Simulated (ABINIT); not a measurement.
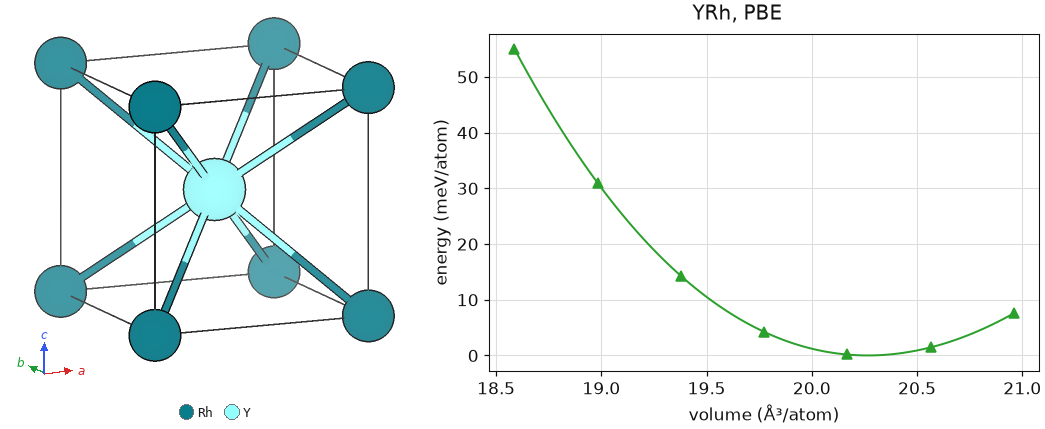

The picture above shows the energy against volume for YRh, space group Pm-3m (No. 221). The conventional cell is drawn beside the plot.

The given structure:
```xyz
2
Lattice="3.4070 0.0000 0.0000 0.0000 3.4070 0.0000 0.0000 0.0000 3.4070" Properties=species:S:1:pos:R:3 pbc="T T T"
Rh    0.0000    0.0000    0.0000
Y     1.7035    1.7035    1.7035
```

Calculation (ABINIT 10.8.3): plane-wave DFT, no spin polarisation; energies at scaled volumes of the given cell, shape and fractions fixed, counted from the fit's minimum, third-order Birch-Murnaghan fit. Level: PBE.

```tsv
setting	value
k mesh	8×8×8
occupations	Fermi–Dirac
smearing width	0.05 eV
potentials	JTH PAW PBE v2.0
wave cutoff	435.4 eV
program settings	ecut fine grid 870.764 eV
```

This calculation gives: equilibrium volume 20.27 Å³/atom and bulk modulus 108 GPa.

Now Rh is replaced by Hg on all its sites, which gives YHg in the same structure. The second calculation uses wave cutoff 517.0163 eV and k mesh 7×7×7. How do these quantities change?

The equilibrium volume rises from 20.27 to 25.86 Å³/atom (+28 %) and the bulk modulus falls from 108 to 66 GPa (−39 %).

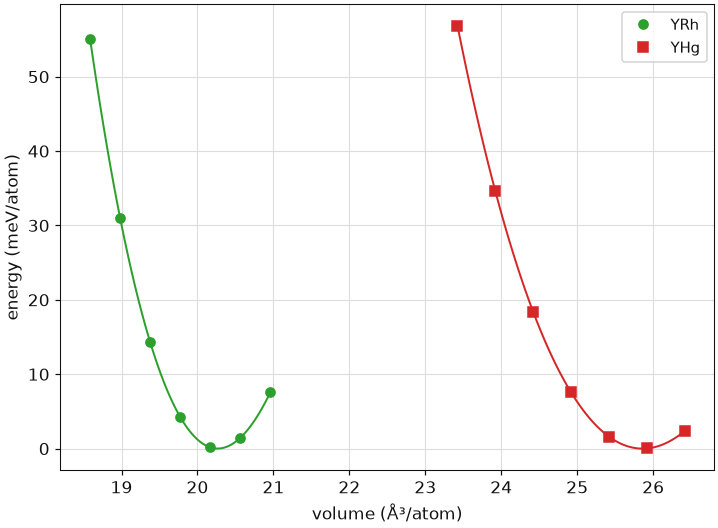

The two results together.

For YRh, limits of the calculation: pressures at fixed basis lie under the slope of the energies.

For YHg, limits of the calculation: pressures at fixed basis lie under the slope of the energies; spin-orbit coupling left out, heavy elements.

V0 and the bulk modulus come from third-order Birch–Murnaghan fits.

Of two timed runs behind this (PBE equation of state; inputs of 2 atoms), the shorter took 1.9 min of wall time and the longer 2.1 min, on one thread of Arm Neoverse V1. Launch command: `abinit run.abi > log 2>&1`. The hosts were shared with other jobs, which can slow a run.
